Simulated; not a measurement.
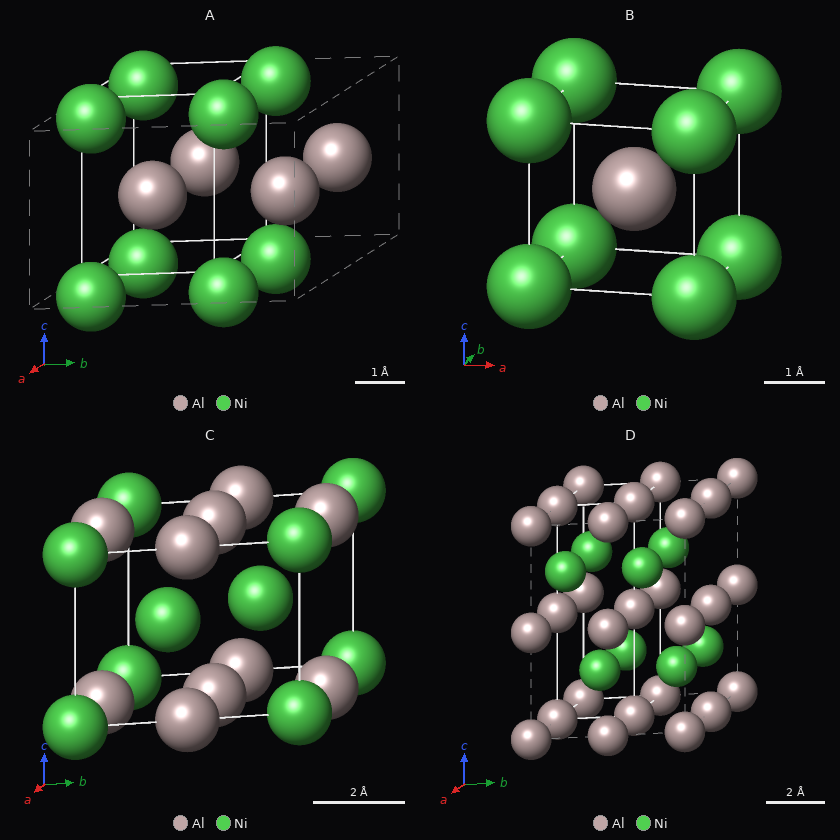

Four structures of AlNi, each relaxed to rest (conventional cells in solid outline, small ones repeated, each panel with its own scale). Method: DFT PBE, scalar-relativistic, plane waves, PAW, without spin polarisation (spin-restricted runs, not always the ground states).

> Name the structure in each panel.

A: 2 atoms a cell on a primitive hexagonal lattice, P-6m2; B: caesium chloride (CsCl, B2) type, Pm-3m; C: 6 atoms a cell on a primitive hexagonal lattice, P6/mmm; D: nickel arsenide (NiAs) type, P6_3/mmc.

> Which of these is lowest in energy, and how far above it do the others lie?

B, then A (+187 meV/atom), D (+228 meV/atom) and C (+667 meV/atom), energies at zero smearing.

> Collect the results in a table.

| panel | structure | E − E(lowest) (meV/atom) | volume (Å³/atom) | gap (eV) |
| --- | --- | --- | --- | --- |
| B | Pm-3m | 0 | 12.1 | metal |
| A | P-6m2 | 187 | 12.6 | metal |
| D | P6_3/mmc | 228 | 12.6 | metal |
| C | P6/mmm | 667 | 15.1 | metal |

Some of these may be structure types tried for this composition rather than known phases, and the most stable form need not be among them. Gaps are taken on the k-mesh, the band path or extra points of each run.

Wall times: PBE single point (2 atoms), 3.9 s; PBE cell relaxation (3 runs, 2 to 6 atoms), 96 s to 2.3 min each. They ran on one thread of AMD EPYC 7R43 (Zen 3) or Arm Neoverse V1 (where recorded). This isn't a like-for-like benchmark. Some hosts were shared, so the times are rough. The program was a development build.
